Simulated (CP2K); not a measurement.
System: Li₂TiO₃, space group C2/c (No. 15).

Starting cell:
```xyz
12
Lattice="4.9936 0.0000 0.0000 -2.3460 4.4081 0.0000 -0.9681 -1.6119 4.6698" Properties=species:S:1:pos:R:3 pbc="T T T"
Ti    1.2553    0.6002    3.5023
Ti    0.4241    2.1961    1.1674
O    -1.1730    2.2041    0.0000
O     1.3590    3.5011    0.0523
O     2.0127   -0.8059    2.3349
O     0.3204   -0.7049    4.6175
O    -0.2887    0.7577    2.2826
O     1.9681    2.0386    2.3872
Li   -1.2833    2.1249    3.5023
Li    3.6760   -0.8537    3.5023
Li    2.9627    0.6714    1.1674
Li   -1.9966    3.6499    1.1674
```

How it was computed, with CP2K 2026.2: DFT in Gaussian orbitals with a plane-wave density, no spin polarisation; energies at scaled volumes of the given cell, shape and fractions fixed, counted from the fit's minimum, third-order Birch-Murnaghan fit. Level: PBE.

| setting | value |
| --- | --- |
| k mesh | 7×7×6 |
| occupations | Fermi–Dirac |
| smearing width | 0.05 eV |
| potentials | GTH PBE with UZH TZVP basis |
| density cutoff | 8163 eV |
| program settings | ngrids 4, basis sets Ti TZVP-MOLOPT-PBE-GTH-q12, basis sets O TZVP-MOLOPT-PBE-GTH-q6, basis sets Li TZVP-MOLOPT-PBE-GTH-q3, cutoff ry 600 Ry |

Describe the result: the energy and pressure against volume. The volume takes the values 8.0521, 8.2234, 8.3947, 8.5660, 8.7374, 8.9087, 9.0800 Å³/atom.

A third-order Birch–Murnaghan fit gives V0 = 8.81 Å³/atom, B0 = 173 GPa and B′ = 4.2. The energy is 41.12 meV/atom at volume 8.0521 Å³/atom and 4.27 meV/atom at 9.0800 Å³/atom; the lowest computed point is at volume 8.7374 Å³/atom (0.33 meV/atom), in a single well. The pressure falls from 18.81 GPa at volume 8.0521 Å³/atom to −4.92 GPa at 9.0800 Å³/atom, and changes sign near 8.81 Å³/atom.

| volume (Å³/atom) | energy (meV/atom) | pressure (GPa) |
| --- | --- | --- |
| 8.0521 | 41.12 | 18.81 |
| 8.2234 | 23.74 | 13.77 |
| 8.3947 | 11.46 | 9.23 |
| 8.5660 | 3.81 | 5.13 |
| 8.7374 | 0.33 | 1.43 |
| 8.9087 | 0.59 | −1.91 |
| 9.0800 | 4.27 | −4.92 |

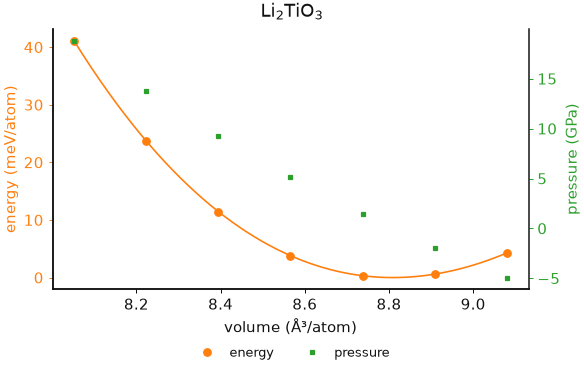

Caveats: shape and atomic fractions are frozen while scaling, which makes layered, chain and framework solids too stiff.

Cost: the PBE equation of state behind this (12 atoms in its input) took 20 min of wall time on 2 threads of Arm Neoverse V2. The host was shared with other jobs.
